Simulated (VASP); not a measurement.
**ZrO₂: 7 runs along one coordinate**

System: ZrO₂ (Fm-3m, 3 atoms in the cell).
Method: Kohn-Sham DFT of a periodic cell, PBE, VASP PAW PBE potentials, recommended, no spin polarisation (VASP 6.6.1).

The 7 runs differ only in the geometry, by an even scaling of the cell at fixed fractional positions. The structure derives from a Materials Project entry.

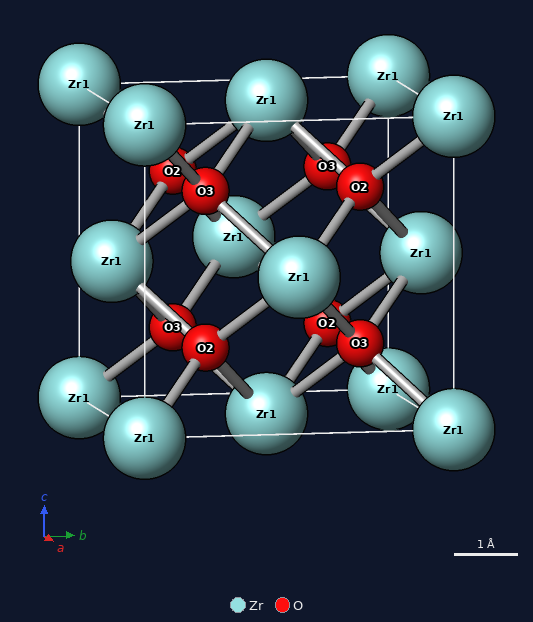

Figure 1. The structure of run 4 (ball-and-stick view of the cell 4 times as large as that of the calculation, set on its symmetry axes, seen slightly off an axis; atoms are numbered from 1 in the order of the input).

## INCAR of run 4
```
PREC = Accurate
ENCUT = 520
EDIFF = 1E-7
ISMEAR = -1
SIGMA = 0.05
LREAL = False
LASPH = True
NELM = 80
ALGO = Normal
ISIF = 2
LWAVE = False
LCHARG = False
GGA = PE
NBANDS = 19
```

## KPOINTS of run 4
```
Automatic mesh
0
Gamma
  9 9 9
```

## POSCAR of run 4
```
ZrO2
1.0
    0.0000000000      2.5450727058      2.5450727058
    2.5450727058      0.0000000000      2.5450727058
    2.5450727058      2.5450727058      0.0000000000
Zr O
1 2
Direct
    0.0000000000      0.0000000000      0.0000000000
    0.7500000000      0.7500000000      0.7500000000
    0.2500000000      0.2500000000      0.2500000000
```

Command:
```bash
cat potpaw_PBE.64/Zr_sv/POTCAR potpaw_PBE.64/O/POTCAR > POTCAR
mpirun -np 1 vasp_std > vasp.out
```

Run 5 has the same physical settings and fractional positions; its lattice vectors (Å) are:
```
   0.000000    2.561928    2.561928
   2.561928    0.000000    2.561928
   2.561928    2.561928    0.000000
```

## Results, with one run withheld

```tsv
run	volume per atom (Å³)	free energy per atom, from the lowest run given (meV)	pressure (GPa)	gap on the mesh (eV)
1	10.331	52.42	21.81	3.57
2	10.551	26.66	15.25	3.52
3	10.770	9.48	9.35	3.46
4	10.990	0.00	4.01	3.40
5	11.210	?	?	?
6	11.430	1.25	−5.13	3.29
7	11.650	10.66	−9.04	3.24
```

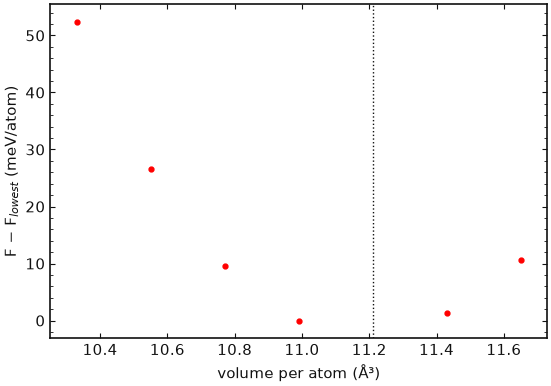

Figure 2. Free energy per atom of the runs given; the dotted line marks run 5.

Fit the runs given and predict run 5.

A cubic polynomial in V^(−2/3) (the Birch–Murnaghan form), fitted to the 6 runs given, misses them by at most 0.02 meV per atom. With x = V^(−2/3) − 0.20295 Å⁻², it reads F = 1.6092 + 2782.8 x + 4.6494e+05 x² + 3.1432e+05 x³ (meV per atom). At run 5 it gives −2.52 meV per atom, and the run itself gives −2.51. The slope of the fit gives a pressure −dF/dV of −0.53 GPa there, and the run prints −0.79 GPa. The two needn't agree exactly: the fit is approximate, and the printed stress carries an error of its own. The fit has its minimum at 11.185 Å³ per atom, where V d²F/dV² gives 235 GPa: the bulk modulus at this level, since symmetry fixes the shape and the positions. The gap on the mesh goes, without turning, from 3.57 eV in run 1 to 3.24 eV in run 7; run 5 has 3.35 eV. These are gaps of this functional on this mesh, which can miss the band edges; they aren't the measured gap.

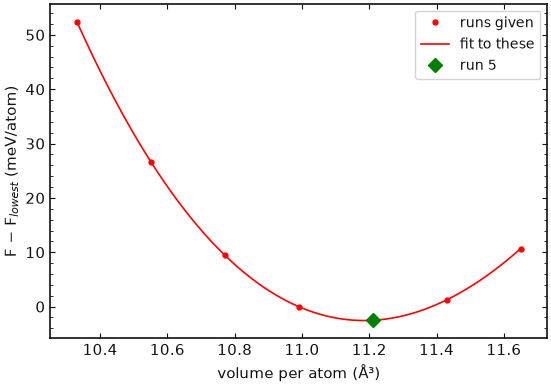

Figure 3. The fit and the withheld run.

## OSZICAR and lines of OUTCAR (run 5)
```
N       E                     dE             d eps       ncg     rms          rms(c)
DAV:   1     0.180084498028E+03    0.18008E+03   -0.14309E+04  1330   0.130E+03
DAV:   2    -0.260823133913E+02   -0.20617E+03   -0.19924E+03  1637   0.343E+02
DAV:   3    -0.347159966534E+02   -0.86337E+01   -0.85873E+01  1859   0.670E+01
DAV:   4    -0.349578546791E+02   -0.24186E+00   -0.24119E+00  1786   0.871E+00
DAV:   5    -0.349616545521E+02   -0.37999E-02   -0.37995E-02  1645   0.105E+00    0.233E+01
DAV:   6    -0.286787456251E+02    0.62829E+01   -0.23619E+01  1400   0.393E+01    0.802E+00
DAV:   7    -0.286024345195E+02    0.76311E-01   -0.10128E+00  1582   0.780E+00    0.647E+00
DAV:   8    -0.285863045359E+02    0.16130E-01   -0.37661E-01  1471   0.570E+00    0.281E+00
DAV:   9    -0.285669120609E+02    0.19392E-01   -0.54103E-02  1460   0.212E+00    0.341E-01
DAV:  10    -0.285683118135E+02   -0.13998E-02   -0.65996E-03  1559   0.750E-01    0.344E-01
DAV:  11    -0.285680818356E+02    0.22998E-03   -0.83439E-04  1454   0.289E-01    0.492E-02
DAV:  12    -0.285681199848E+02   -0.38149E-04   -0.99736E-05  1527   0.772E-02    0.504E-02
DAV:  13    -0.285681113368E+02    0.86481E-05   -0.30191E-05  1804   0.428E-02    0.719E-03
DAV:  14    -0.285681126930E+02   -0.13562E-05   -0.46371E-06  1494   0.211E-02    0.130E-02
DAV:  15    -0.285681121507E+02    0.54228E-06   -0.14551E-06  1429   0.110E-02    0.818E-04
DAV:  16    -0.285681120955E+02    0.55214E-07   -0.27459E-08  1003   0.138E-03
   1 F= -.28568112E+02 E0= -.28568112E+02  d E =-.145555E-11
[... from OUTCAR:]
  free energy    TOTEN  =       -28.56811210 eV
  energy without entropy =      -28.56811210  energy(sigma->0) =      -28.56811210
 E-fermi :   8.1606     XC(G=0): -11.6762     alpha+bet :-15.4874
  free  energy   TOTEN  =       -28.5681120955 eV
  energy  without entropy=      -28.5681120955  energy(sigma->0) =      -28.56811210
```

Wall times with 3 atoms in the input: PBE equation of state (6 runs), 35 to 48 s each; PBE single point, 44 s. They ran on one MPI rank of Intel Xeon Platinum 8375C (Ice Lake). Each time covers all that its run computed. The hosts were shared with other jobs.
